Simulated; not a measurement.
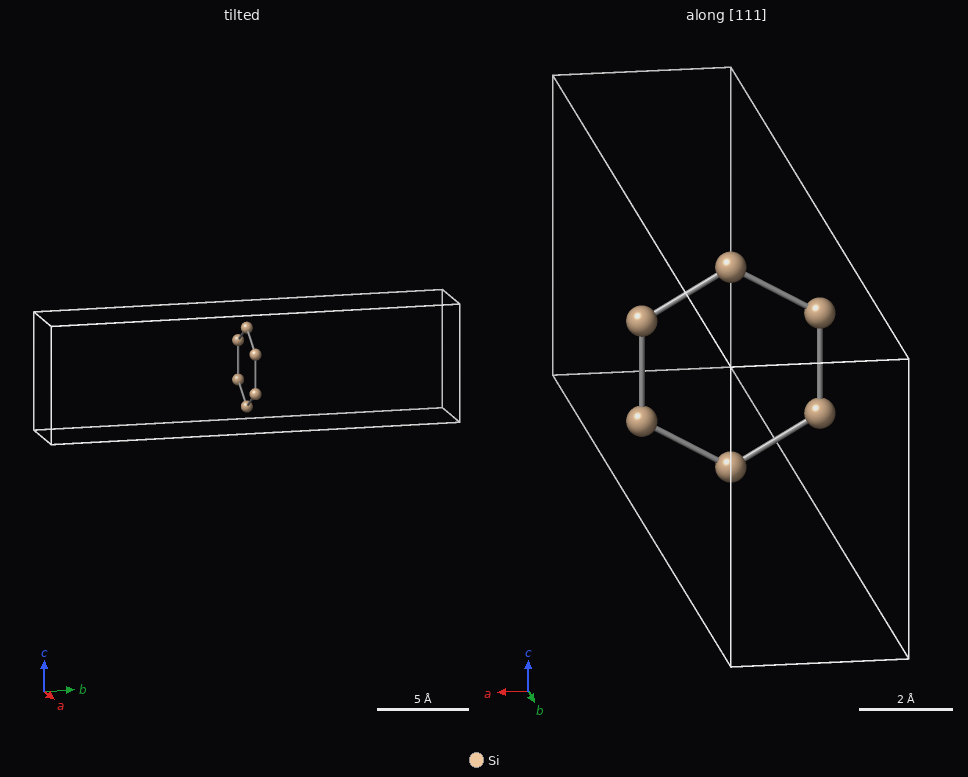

Crystal structure, ball-and-stick style, seen slightly off an axis and along [111]. Atoms at the boundary of the simulation cell (the box) are drawn once for each face, edge or corner they touch.

Characterise what is shown.

- The element is silicon.
- The cell holds four atoms.
- The neighbours of Si are three Si in a trigonal planar arrangement at about 2.2 Å.
- The contacts within bonding distance build Si layers parallel to (010).

It derives from a structure listed in the Materials Project, with elements exchanged, so it need not be a known form of the compound. Earlier steps of the study may have refined or changed the cell and positions. A calculation with the program used it as input.

Timing: the run behind this (4 atoms in its input, 2 SCF iterations) took 43 s of wall time on one thread of Intel Xeon 6975P-C (Granite Rapids), with a peak memory of 1.8 GiB. The host was shared with other jobs. The program was a development build.
